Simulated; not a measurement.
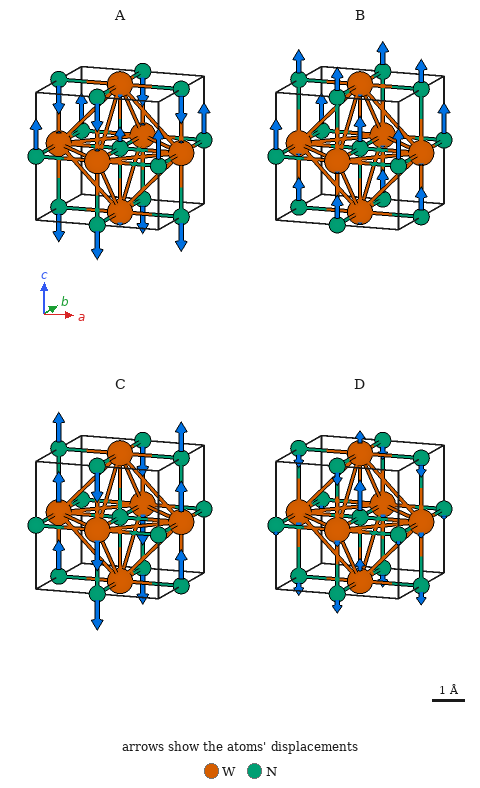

Four optical modes of solid W3N4 at the zone centre, in no order (one member of each degenerate set). The blue arrows are the displacements of the atoms (eigenvector over the root of the mass), of arbitrary overall length and sign. Style: ball-and-stick. Shown: the cell of the calculation, slightly off an axis.

These are results of DFT PBEsol, scalar-relativistic, plane waves, PAW, not measurements. Set-up: plane-wave cutoff 420 eV; k-point mesh 8 × 8 × 8; occupations fermi dirac; smearing width 0.15 eV; no spin polarisation.

The frequencies depend somewhat on the k-mesh and the smearing.

Question: Rank the modes by frequency, softest first.

Answer: D (312i cm⁻¹), C (96i cm⁻¹), B (328 cm⁻¹), A (467 cm⁻¹). D, T₁u: All motion is along c; the kinetic energy is shared as W 71 %, N 29 %. C, T₂u: The N (1b) atoms stay at rest; all motion is along c; atoms of one kind move against one another, with no net shift of any sublattice; it mainly bends the W–W, N–W bonds; the kinetic energy is shared as W 93 %, N 7 %. B, T₁u: All motion is along c; it stretches short N–W bonds (2.09 Å); the kinetic energy is shared as N 91 %, W 9 %. A, T₁u: All motion is along c; it stretches short N–W bonds (2.09 Å); the kinetic energy is shared as N 89 %, W 11 %. The crystal is metallic in this run.

A run of the PBEsol phonon calculation behind this needed 30 min of wall time on 4 threads of Arm Neoverse V2, with a peak memory of 3.4 GiB. The command was `dft run input.yaml --threads 4 --pin off --max-ram 12288MiB --backend cpu --events-out ev --progress --plain --runs-dir out`. The host was shared, so the time is rough. The program was a development build.
